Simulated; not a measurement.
The calculation's input:

```
crystal:
  lattice:
    - [0.0, 2.1897201888, 2.1897201888]
    - [2.1897201888, 0.0, 2.1897201888]
    - [2.1897201888, 2.1897201888, 0.0]
  atoms:
    - { symbol: Si, position: [0.0, 0.0, 0.0] }
    - { symbol: C, position: [0.75, 0.75, 0.75] }
basis:
  ecutwfc: 420
kpoints:
  mp_grid: { grid: [10, 10, 10] }
  band_path:
    path:
      - [[0.0, 0.0, 0.0], [-0.5, -0.5, 0.0], [-0.375, -0.375, 0.25]]
      - [[-0.375, 0.0, 0.375], [0.0, 0.0, 0.0], [0.0, 0.0, 0.5], [-0.5, -0.25, 0.25], [-0.5, -0.5, 0.0]]
    npoints: 14
hamiltonian:
  xc: pbe
scf:
  occupations: { method: gaussian, width: 0.02 }
  n_extra_bands: 6
output:
  forces: true
  stress: true
  eigenvalues: true
  populations: true
  dos: { projected: true, de: 0.02, nscf_kmesh: { grid: [15, 15, 15] } }
  bader: true
  write_density: true
  write_potential: true
  elf: true
  volumetric_format: npy
```

Command:

```sh
dft run input.yaml --threads 1 --pin off --max-ram 2560MiB --backend cpu --events-out ev --progress --plain --runs-dir out
```

Below, planes, directions and counts refer to the conventional cell (a = 4.38 Å, b = 4.38 Å, c = 4.38 Å, α = 90.00°, β = 90.00°, γ = 90.00°).

Space group F-43m; a structure taken from a database or generated by program, which may or may not match a known phase.

Level of theory: DFT PBE, scalar-relativistic, plane waves, PAW.

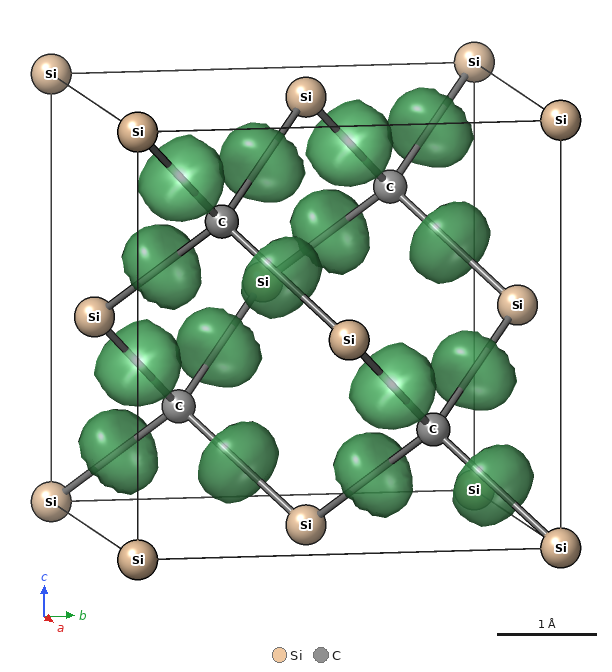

SiC. Isosurface of the ELF at 0.85 (green), seen slightly off an axis. Core shells and regions of very low density are left out. Sticks mark near contacts.

Core electrons are frozen (PAW), and the valence fields are smoothed inside the atomic spheres.

Where are the electrons localised?

Answer. The surface consists of 16 regions between bonded C–Si atoms (shared pairs), counted in one cell of 8 atoms. Any copies at cell faces, edges or corners count once.

Values along some short contacts:
Si–C (1.90 Å): the ELF peaks at about 0.95 between the atoms (a covalent bond).

Does the calculation make it a metal, or give it a gap?

Answer. It is gapped, with a Kohn–Sham gap of 1.4 eV on the k-point mesh (the band edges may lie off the mesh, which would make the gap smaller).

Run time: a run of the PBE single point behind this (2 atoms in its input) took 18 s on one thread of Arm Neoverse V2, with a peak memory of 0.26 GiB. The host was shared with other jobs. The program was a development build.
